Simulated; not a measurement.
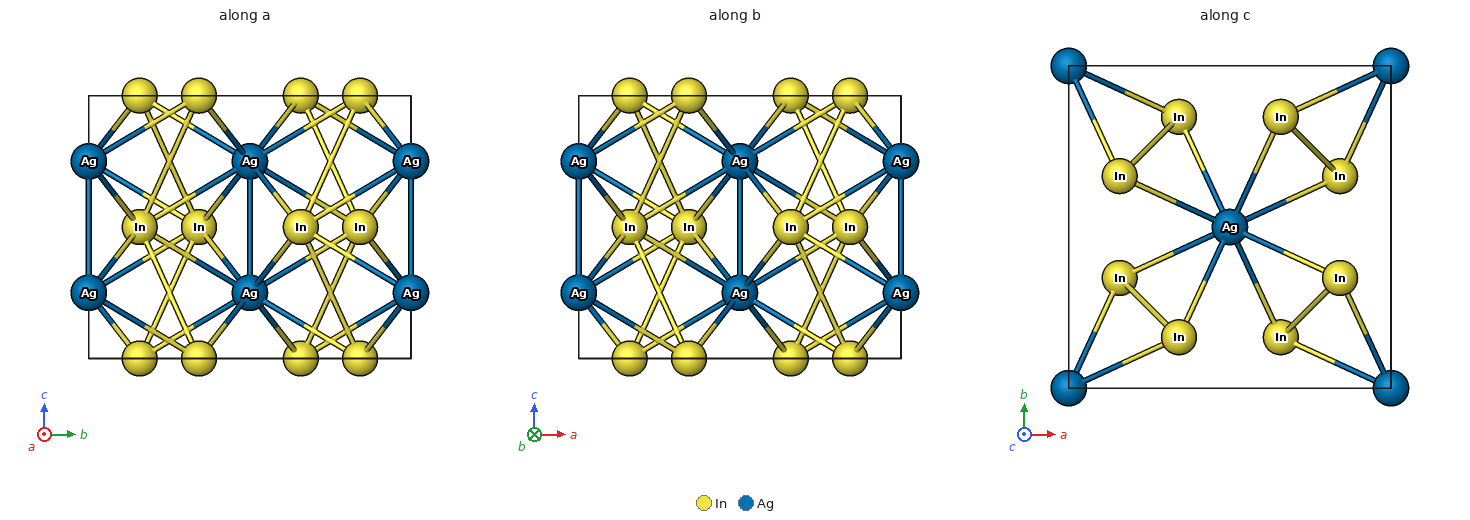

View along the a axis, along the b axis and along the c axis, drawn as a ball-and-stick model. Lines trace the edges of the conventional unit cell.

Lattice parameters: a = 6.869 Å, b = 6.869 Å, c = 5.604 Å, α = 90.00°, β = 90.00°, γ = 90.00°.

The composition is In₂Ag.

### Give the crystal system and centring.

Body-centred tetragonal.

### Name the space group.

I4/mcm (No. 140), with In on 8h and Ag on 4a.

The model was built from a structure as deposited in the Crystallography Open Database. Earlier steps of the study may have refined or changed the cell and positions. It was run through an electronic-structure code as a DFT input.

Run time: the run behind this (6 atoms in its input) took 68 s of wall time on 2 threads (processor not recorded). The program was a development build.
